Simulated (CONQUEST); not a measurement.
**HgTe: 7 runs along one coordinate**

System: HgTe (I-4m2, 4 atoms in the cell).
Method: Kohn-Sham DFT of a periodic cell, PBEsol, PseudoDojo NC PBEsol, no spin polarisation (CONQUEST 1.3).

The 7 runs differ only in the geometry, by an even scaling of the cell at fixed fractional positions. The structure derives from a Materials Project entry.

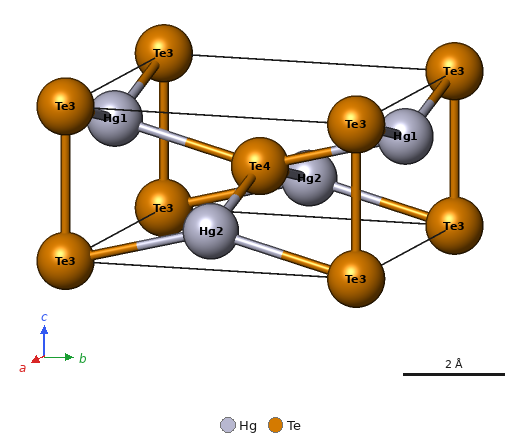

Figure 1. The structure of run 4 (ball-and-stick view of the cell of the calculation, set on other vectors, seen slightly off an axis; atoms are numbered from 1 in the order of the input). An atom can appear more than once, as a periodic image.

### Input of run 4
```
IO.Title HgTe
IO.Coordinates coords.dat
IO.FractionalAtomicCoords T
IO.Iprint 2
IO.Iprint_init 1
General.NumberOfSpecies 2
General.PseudopotentialType hamann
AtomMove.TypeOfRun static
AtomMove.FullStress T
Grid.PointsAlongX 32
Grid.PointsAlongY 60
Grid.PointsAlongZ 60
DM.SolutionMethod diagon
Diag.MPMesh T
Diag.GammaCentred T
Diag.MPMeshX 9
Diag.MPMeshY 5
Diag.MPMeshZ 5
Diag.kT 0.00183747
minE.SCTolerance 1e-6
SC.MaxIters 100
IO.AtomChargeOutput T
%block ChemicalSpeciesLabel
1 200.590 Hg
2 127.600 Te
%endblock
```

Command:
```bash
OMP_NUM_THREADS=1 Conquest
```

Lattice vectors (Å) and fractional positions of run 4:
```
   3.118820    0.000000    0.000000
   0.000000    6.091206    0.000000
   0.000000    0.000000    6.091206
Hg  0.250000  0.000000  0.500000
Hg  0.750000  0.500000  0.000000
Te  0.000000  0.000000  0.000000
Te  0.500000  0.500000  0.500000
```

Run 2 has the same physical settings and fractional positions; its lattice vectors (Å) are:
```
   3.076669    0.000000    0.000000
   0.000000    6.008882    0.000000
   0.000000    0.000000    6.008882
```

### Results, with one run withheld

| run | volume per atom (Å³) | free energy per atom, from the lowest run given (meV) | pressure (GPa) |
| --- | --- | --- | --- |
| 1 | 27.193 | 0.00 | 0.35 |
| 2 | 27.772 | ? | ? |
| 3 | 28.351 | 4.44 | −1.47 |
| 4 | 28.929 | 11.31 | −2.33 |
| 5 | 29.508 | 21.24 | −3.21 |
| 6 | 30.086 | 33.79 | −3.70 |
| 7 | 30.665 | 47.79 | −4.10 |

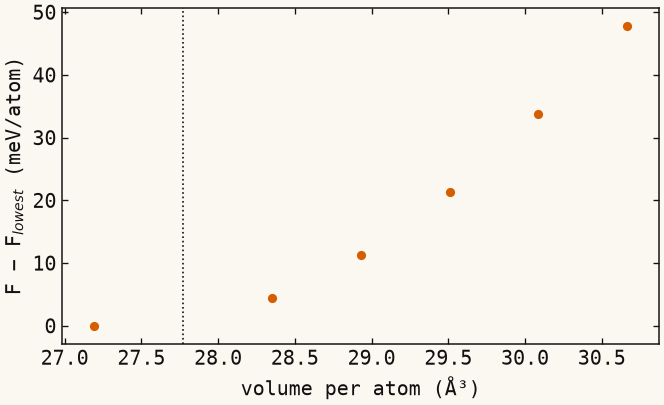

Figure 2. Free energy per atom of the runs given; the dotted line marks run 2.

What should run 2 give?

A cubic polynomial in V^(−2/3) (the Birch–Murnaghan form), fitted to the 6 runs given, misses them by at most 0.21 meV per atom. With x = V^(−2/3) − 0.10574 Å⁻², it reads F = 13.832 − 6630.3 x + 7.4686e+05 x² + 6.838e+06 x³ (meV per atom). At run 2 it gives 0.33 meV per atom, and the run itself gives 0.74. The slope of the fit gives a pressure −dF/dV of −0.62 GPa there, and the run prints −0.60 GPa. The fit has its minimum at 27.434 Å³ per atom, where V d²F/dV² gives 52.3 GPa. Cell shape and fractional positions are held, so this is the stiffness under even scaling; the relaxed bulk modulus wasn't computed.

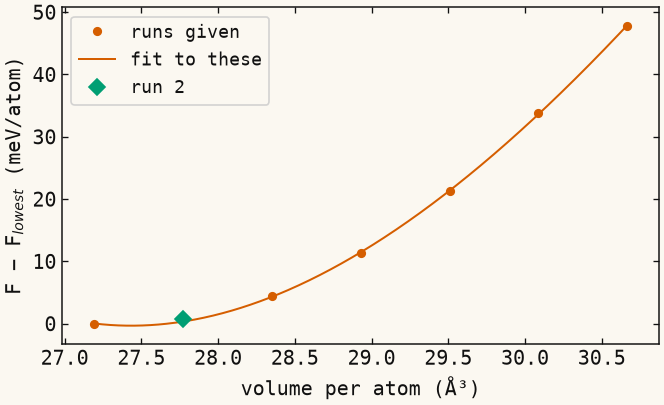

Figure 3. The fit and the withheld run.

### Some lines of the output (run 2)
```
[...]
          DFT Total Energy                 :      -542.396148840916112 Ha
          Free Energy (E-TS)               :      -542.422026591509507 Ha
          DFT Total Energy                 :      -542.416735596768831 Ha
          Free Energy (E-TS)               :      -542.420108005965290 Ha
          DFT Total Energy                 :      -542.419686359347907 Ha
          Free Energy (E-TS)               :      -542.419999201750670 Ha
          DFT Total Energy                 :      -542.419713228733258 Ha
          Free Energy (E-TS)               :      -542.419993022370022 Ha
          DFT Total Energy                 :      -542.419724488428983 Ha
          Free Energy (E-TS)               :      -542.419992907887831 Ha
          DFT Total Energy                 :      -542.419724608434080 Ha
      | Free Energy as E-TS      =      -542.419992907887831 Ha
      |* DFT total energy        =      -542.419724608434080 Ha
    force: Average pressure:     -0.59699970 GPa
```

Notes: Spin–orbit coupling is left out, which matters for Hg. With a small basis of atomic orbitals these values can differ much from converged plane-wave results.

Run times: 7 timed runs behind this (PBEsol equation of state) took 28 to 30 s of wall time each (median 28 s), on one thread of Intel Xeon 6975P-C (Granite Rapids). The hosts were shared with other jobs, which can slow a run.
